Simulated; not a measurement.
# Single-point calculation, with input and output: AlInAs₂

System: AlInAs₂ (P-4m2, 4 atoms in the cell).
Method: DFT r2SCAN, scalar-relativistic, plane waves, PAW, no spin polarisation.

The structure was made by swapping elements on the sites of another compound; it need not be a known phase. It belongs to a series of runs on one base structure; here: band edges sought over the zone.

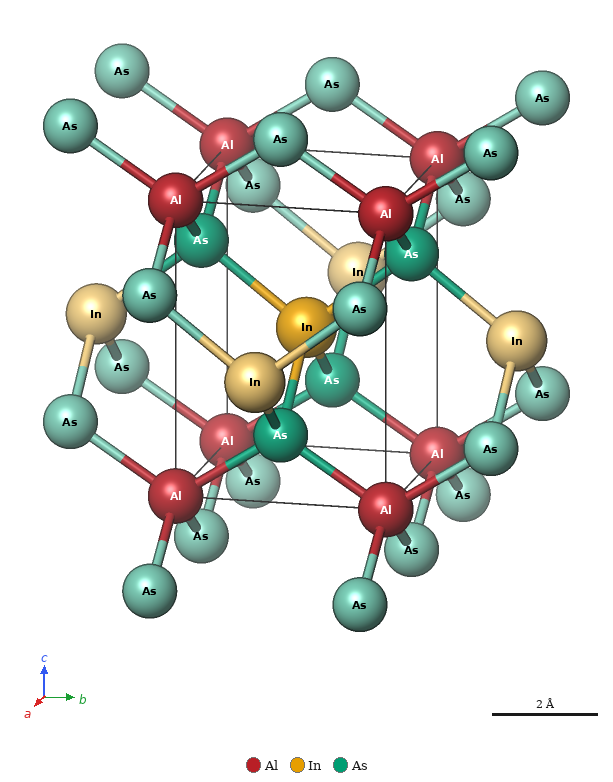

The structure as given in the input (ball-and-stick view of the cell of the calculation, seen slightly off an axis; neighbours outside the cell are drawn fainter). An atom can appear more than once, as a periodic image. Near neighbours in the periodic cell (some may lie outside the picture): Al has 4 As at 2.48 Å; In has 4 As at 2.62 Å; As has 2 Al at 2.48 Å and 2 In at 2.62 Å.

Results in brief:

```csv
quantity,value
outcome,converged
space group (tolerance 0.01 Å),P-4m2 (115)
electrons treated,46
free energy,−15883.3603 eV
Fermi energy,7.443 eV
gap on the k-point mesh,1.19 eV
gap on the band path,1.19 eV
pressure,−0.04 GPa
largest force (length of the vector),0.005 eV/Å
hardware,"1 thread of Oxide Virtual Turin-like (Zen 5), 32 GiB of memory available, shared host"
wall time,34 s
peak memory,0.6 GiB
```

Input file:
```yaml
crystal:
  lattice:
    - [4.1613788624, 0.0, 0.0]
    - [0.0, 4.1613788624, 0.0]
    - [0.0, 0.0, 5.8899028699]
  atoms:
    - { symbol: Al, position: [0.0, 0.0, 0.0] }
    - { symbol: In, position: [0.5, 0.5, 0.5] }
    - { symbol: As, position: [0.0, 0.5, 0.2285922903] }
    - { symbol: As, position: [0.5, 0.0, 0.7714077097] }
basis:
  ecutwfc: 500
kpoints:
  mp_grid: { grid: [6, 6, 6] }
  band_path: { path: [VBM, CBM], npoints: 2 }
hamiltonian:
  xc: r2scan
scf:
  occupations: { method: gaussian, width: 0.02 }
output:
  forces: true
  stress: true
  eigenvalues: true
checkpoint:
  read: start.run
  write: ck
  compress: false
  write_wavefunctions: false
  write_every: 100000
```

Command:
```bash
dft run input.yaml --threads 1 --pin off --max-ram 2560MiB --backend cpu --events-out ev --progress --plain --runs-dir out
```

What the program printed:
```
Engine: dft, x86_64-unknown-linux-gnu
Pseudopotentials: kind: paw
Pseudopotential: Al, paw, valence charge 3, recommended cutoff 500 eV (meta_gga), Al.paw
Pseudopotential: In, paw, valence charge 13, recommended cutoff 500 eV (meta_gga), In.paw
Pseudopotential: As, paw, valence charge 15, recommended cutoff 500 eV (meta_gga), As.paw
Functional definition: r2SCAN
  parameter k0 = 0.174
  parameter k1 = 0.065
  parameter a1 = 4.9479
  exchange = r2scan_x(k0 = k0, k1 = k1, a1 = a1)
  correlation = r2scan_c
Crystal: 4 atoms, lattice volume = 101.996 Å³
Basis set: ecut = 500 eV, 2589 PW (Γ), exchange–correlation on 128×128×180 points (64 copies of the dense FFT grid, shifted against one another)
Bands: 28, of which v1, the nominal top of the filled ones, is band 23 counted from 1 (22 counted from 0)
Symmetry: 8 space group operations
Space group: P-4m2 (ITA 115), of the structure as read, at distance tolerance 4.7e-5 Å
k-points: 40 of 216 (time reversal used)
Non-local potential: Al, projectors of the file, l = 0: 2, l = 1: 2, l = 2: 1
Non-local potential: In, projectors of the file, l = 0: 2, l = 1: 2, l = 2: 2, l = 3: 2
Non-local potential: As, projectors of the file, l = 0: 2, l = 1: 2, l = 2: 3, l = 3: 1
PAW form: soft (Blöchl's): semilocal exchange-correlation on the pseudo side does not see the compensation charge
PAW frozen core: Al, regenerated for the run's functional (the file was generated under x = pbe(κ = 0.804, μ = 0.2195149727645171), c = pbe(β = 0.06672455060314922))
PAW frozen core: In, regenerated for the run's functional (the file was generated under x = pbe(κ = 0.804, μ = 0.2195149727645171), c = pbe(β = 0.06672455060314922))
PAW frozen core: As, regenerated for the run's functional (the file was generated under x = pbe(κ = 0.804, μ = 0.2195149727645171), c = pbe(β = 0.06672455060314922))
PAW one-centre angular grid: Al, 302 points (default); XC on 160 Gauss nodes
PAW one-centre angular grid: In, 590 points (default); XC on 289 of its mesh's 2783 points in the sphere
PAW one-centre angular grid: As, 590 points (default); XC on 160 Gauss nodes
Initial density: read from a saved state, or passed on in memory by an earlier SCF of this step, an earlier step, the calling program or the single point that the run made first
Initial wavefunctions: pseudopotential atomic-orbital guess
Functional: x = r2scan, c = r2scan; τ floored in thin density (d = 2e-4 eV/Å³)
iter 1 solved again at ethr=7.65e-8 eV; its pass at ethr=3.10e-3 eV (dr2=3.52e-5 eV) is discarded
SCF iter   1: F=—  HF=-15883.360345 eV  |F-HF|=—  |Δ(HF+E_count)|=         —  Δρ=4.33e-7  dr2=2.13e-10  dr2_τ=5.70e-12  ethr=7.65e-8  ⟨swp⟩=3.1  Hψ=8065  notcnv=0
eigensolver tolerance schedule: the retry pair's looser diagonalisation over-reported the residual by 164851.48 of it (diagonalisation noise at an unbounded share of the residual, at the tolerance the schedule requests for it); recorded, not acted on — ethr = c·dr2/N_el stays at c = 1.0e-1
preconditioner: auto → Resta (q_TF=auto, 2.389 Å⁻¹)  ε∞=3.1  [insulator: Δε(μ)=1.194 eV  Ē_g=12.796 eV  σ=0.020 eV  W_gap=1.00  n_scr=28 (ndim 8)  ℏωp=18.7 eV  f_vac=0.041  D(μ)=0.00/eV (n_scr^D=0)  ε∞_Penn≈3.1]
SCF iter   2: F=-15883.360345 eV  HF=-15883.360345 eV  |F-HF|=3.09e-11  |Δ(HF+E_count)|=   3.65e-8  Δρ=2.62e-7  dr2=1.08e-10  dr2_τ=3.26e-12  ethr=1.00e-12  ⟨swp⟩=6.4  Hψ=5095  notcnv=0
SCF 1 converged in 2 iterations: F = -15883.360345 eV  dr2 = 1.08e-10
  greatest PAW one-centre occupation: 0.999 electrons in one spin orbital (limit 2), on the As atom at site 2 (counted from 0), in its partial waves of l = 2
NSCF: frozen V_eff on 40 k-points
NSCF: frozen V_eff on 40 k-points
NSCF: frozen V_eff on 40 k-points
NSCF: frozen V_eff on 40 k-points
NSCF: frozen V_eff on 20 k-points
NSCF: frozen V_eff on 15 k-points
NSCF: frozen V_eff on 6 k-points
NSCF: frozen V_eff on 5 k-points
NSCF: frozen V_eff on 5 k-points
NSCF: frozen V_eff on 5 k-points
NSCF: frozen V_eff on 5 k-points
NSCF: frozen V_eff on 3 k-points
SCF converged after 2 iterations
Free energy (F): -15883.360345 eV
Harris-Foulkes:  -15883.360345 eV  (|F-HF|=3.09e-11)
Internal energy: -15883.360345 eV  (E = F + TS)
E sigma→0 (E₀):  -15883.360345 eV
Fermi energy:    7.443469 eV
--- Per-component energies (eV) ---
  E_band       = -616.454878
  E_kinetic    = 472.889092
  E_local      = -5517.531881  (includes V_loc(G=0)·N_el)
  E_nonlocal   = -962.327940
  E_hartree    = 2778.922055
  E_xc         = -385.922035
  E_vxc        = -306.133093  (∫ρ·V_xc dr)
  E_paw        = -8354.378572  (= ΣΔE_a)
  E_vpaw       = 121.503177  (= ΣTr[D̂ρ^β])
  E_aug_tail   = -0.000005  (compensation charges beyond the density's cutoff)
  E_vtau       = 17.301771  (kinetic-family band-sum trace: ∫τ·v_τ [+ j·A + Jᵃ·Aᵃ] dr)
  E_ewald      = -3913.001681
  E_core_change = -2.009378  (= ΣΔE_core)
  E_smearing   = -0.000000  (= −TS)
  E_closure    = 0.000000  (closes the sum)
  Σ components = -15883.360345   (vs F -15883.360345, Δ=0.00e0)
--- Forces (eV/Å), atoms counted from 1 ---
  atom   1  Al    -0.00000000     0.00000000     0.00000000
  atom   2  In    -0.00000000     0.00000000     0.00000000
  atom   3  As     0.00000000     0.00000000    -0.00493038
  atom   4  As     0.00000000     0.00000000     0.00493038
  max |Σ_I F_I| component: 7.98e-17 eV/Å
--- Stress (GPa, compression-positive) ---
       -0.040771       0.000000      -0.000000
        0.000000      -0.040771       0.000000
       -0.000000       0.000000      -0.029609
  P = ⅓ Tr σ = -0.0371 GPa (-0.371 kbar)
--- Band table (eV; the first three rows and the last of 40) ---
  k-point 0: bands = ["-28.5029", "-28.5029", "-28.4985", "-28.4980", "-28.4858", "-28.4858", "-28.4803", "-28.4794", "-28.4793", "-28.4791", "-7.9713", "-7.8218", "-7.8218", "-7.7488", "-7.7291", "-5.4223", "-3.3937", "1.0982", "4.4193", "4.4193", "6.5599", "6.8463", "6.8463", "8.0404", "8.8857", "9.2834", "11.2844", "11.2844"]
  k-point 1: bands = ["-28.5029", "-28.5029", "-28.4984", "-28.4980", "-28.4858", "-28.4858", "-28.4802", "-28.4795", "-28.4793", "-28.4791", "-7.9737", "-7.8220", "-7.8220", "-7.7478", "-7.7291", "-5.3265", "-3.6067", "1.4200", "4.5160", "4.5160", "5.7902", "6.6003", "6.6003", "8.5498", "9.1892", "9.5172", "10.9964", "11.6656"]
  k-point 2: bands = ["-28.5029", "-28.5029", "-28.4984", "-28.4981", "-28.4858", "-28.4858", "-28.4801", "-28.4796", "-28.4793", "-28.4791", "-7.9783", "-7.8225", "-7.8225", "-7.7460", "-7.7291", "-5.0489", "-4.0886", "2.2121", "4.6131", "4.7805", "4.7805", "6.0825", "6.0825", "8.9696", "9.7251", "10.2863", "10.4446", "12.5973"]
  k-point 39: bands = ["-28.5035", "-28.5027", "-28.4971", "-28.4971", "-28.4869", "-28.4855", "-28.4803", "-28.4803", "-28.4782", "-28.4782", "-7.9409", "-7.9409", "-7.7738", "-7.7718", "-7.7158", "-3.3486", "-3.3486", "1.2753", "1.4546", "3.5881", "3.8121", "3.9557", "3.9557", "11.5285", "11.5285", "11.7557", "12.4339", "12.5733"]
```

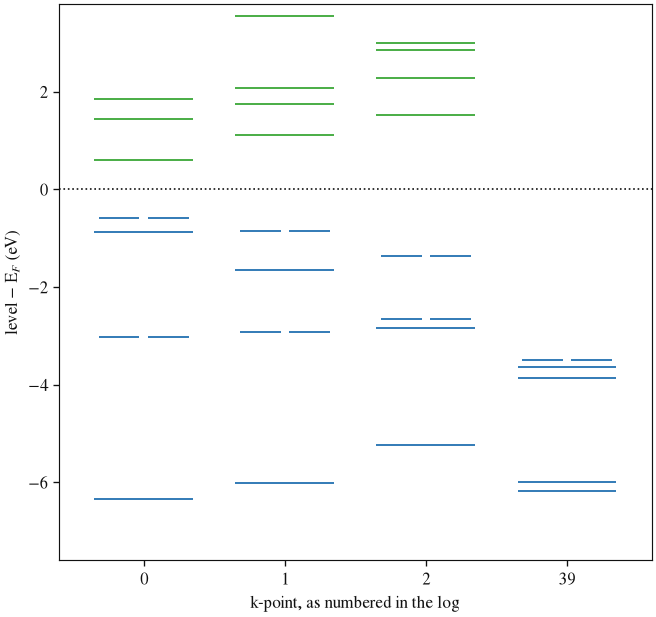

Kohn–Sham levels near the Fermi level (dotted) at the few k-points that the log prints; levels within 0.02 eV of each other stand side by side. Among these points the highest filled and lowest empty levels are 1.19 eV apart, which is the gap on the mesh.
